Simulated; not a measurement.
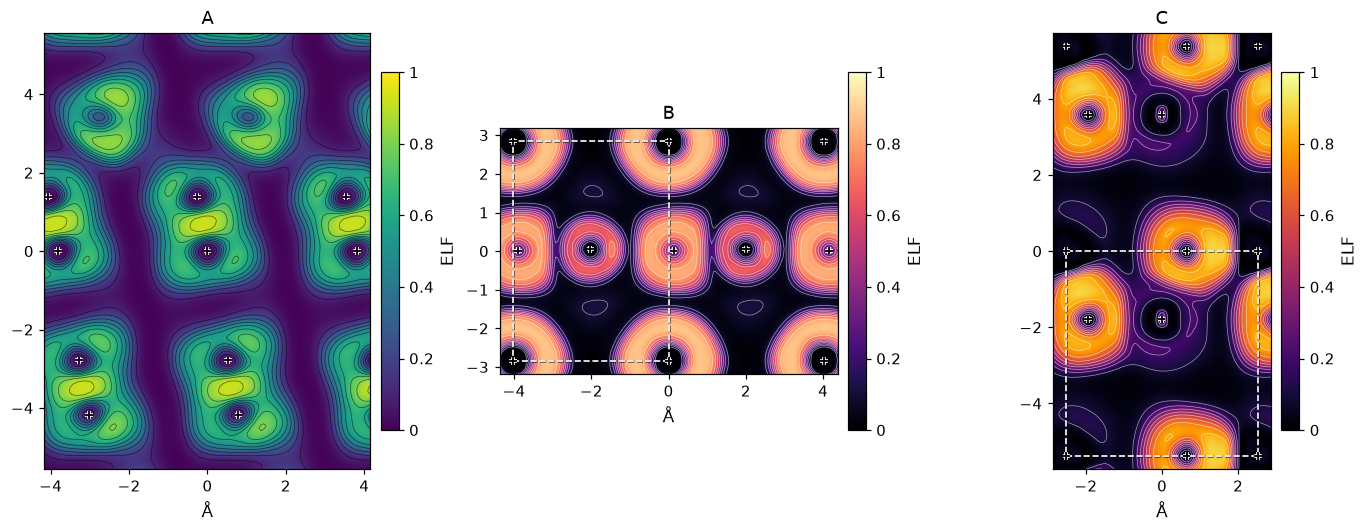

The electron localisation function of 3 systems, each on a plane through atoms (crosses mark nuclei in the plane).

All numbers below come from an electronic-structure code, DFT r2SCAN, scalar-relativistic, plane waves, PAW.

System 1: AlGaN2, the (110) plane of the conventional cell. Space group P3m1; a cell that goes back to a database of computed crystals (as listed there, or changed since), not necessarily the ambient phase; computed pressure about 8 GPa in this cell.

```
CELL_PARAMETERS angstrom
3.10600 0.00000 0.00000
-1.55300 2.68987 0.00000
0.00000 0.00000 5.02892
ATOMIC_POSITIONS crystal
Al 0.00000 0.00000 0.99953
Ga 0.66667 0.33333 0.49723
N 0.66667 0.33333 0.11203
N 0.00000 0.00000 0.62761
```

System 2: C, the (100) plane of the conventional cell. Space group P-1; a cell that goes back to a database of computed crystals (as listed there, or changed since), not necessarily the ambient phase; not relaxed (largest force 2.0 eV/Å).

```
CELL_PARAMETERS angstrom
2.12684 1.22795 -0.01101
-1.39689 0.00000 3.54240
4.97312 -9.00494 1.74184
ATOMIC_POSITIONS crystal
C 0.82223 0.71668 0.06667
C 0.28889 0.61668 0.26667
C 0.75556 0.51668 0.46667
C 0.22223 0.41668 0.66667
C 0.68889 0.31668 0.86667
C 0.17777 0.28332 0.93333
C 0.31111 0.68332 0.13333
C 0.77777 0.58332 0.33333
C 0.24444 0.48332 0.53333
C 0.71111 0.38332 0.73333
```

System 3: BaTiO3, the (101) plane of the conventional cell. Space group P1; changed on purpose from its base cell (all atoms moved at random, sigma 0.02 A a component); not relaxed (largest force 0.5 eV/Å); computed without spin polarisation.

Question: Match each panel to its system.

Answer: Panel A is system 2, C: the plane holds C. C–C (1.42 Å): the ELF peaks at about 0.95 between the atoms. Panel B is system 3, BaTiO3: the plane holds Ba, Ti and O. Ti–O (1.87 Å): the ELF peaks at about 0.80 in the valence shell of O, 0.6 Å from its nucleus, and is about 0.25 at the midpoint; no localised pair shows between them. Panel C is system 1, AlGaN2: the plane holds Al, Ga and N. Al–N (1.87 Å): the ELF peaks at about 0.90 between the atoms; a polar covalent bond.

Time and hardware: 3 timed runs behind this (inputs of 4 to 10 atoms) needed 35 to 54 s of wall time each, on 1 to 2 threads of Arm Neoverse V1 or Arm Neoverse V2. Launch command of the longest: `dft run input.yaml --threads 1 --pin off --max-ram 2560MiB --backend cpu --events-out ev --progress --plain --runs-dir out`. The hosts were shared, so the times are rough. The program was a development build.
